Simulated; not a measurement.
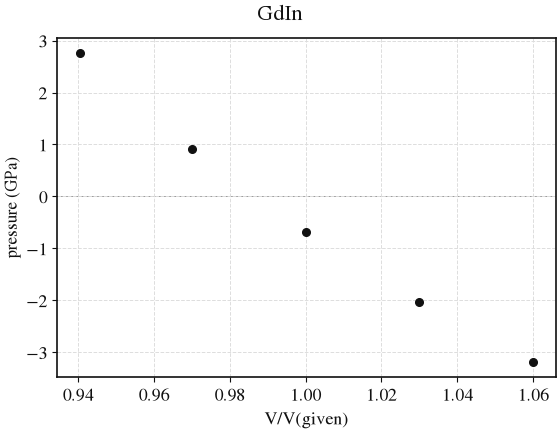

The picture above shows the pressure against V/V(given) for GdIn, space group Pm-3m (No. 221).

Starting cell:
```yaml
crystal:
  lattice:
    - [3.83000, 0.00000, 0.00000]
    - [0.00000, 3.83000, 0.00000]
    - [0.00000, 0.00000, 3.83000]
  atoms:
    - { symbol: Gd, position: [0.00000, 0.00000, 0.00000] }
    - { symbol: In, position: [0.50000, 0.50000, 0.50000] }
```

Calculation: periodic Kohn-Sham DFT of a crystal at fixed atoms, scaled to the stated factor times the given cell; pressure positive in compression. Level: PBE, collinear spin. The state reached is ferromagnetic.

method frozen-core PAW; relativity scalar; k mesh 10×10×10; occupations Fermi–Dirac; smearing width 0.05 eV; wave cutoff 420 eV; PAW set soft_2.

V(given) is 28.09 Å³/atom.

From this curve and the settings, what does the calculation give for the cell moment at the same points?

The cell moment stays at about 7.175 μB.

| V/V(given) | cell moment (μB) |
| --- | --- |
| 0.941 | 7.174 |
| 0.970 | 7.177 |
| 1.000 | 7.178 |
| 1.030 | 7.175 |
| 1.060 | 7.171 |

Keep in mind: no spin-orbit coupling on heavy atoms; open f shell, the state may not be the lowest.

Cost: 5 timed runs behind this (inputs of 2 atoms) took 21 to 53 s of wall time each (median 25 s), on one thread of Intel Xeon Platinum 8259CL (Skylake/Cascade Lake). Launch command: `dft run input.yaml --threads 1 --pin off --max-ram 3072MiB --backend cpu --events-out ev --progress --plain --runs-dir out`. The hosts were shared, and the program was a development build.
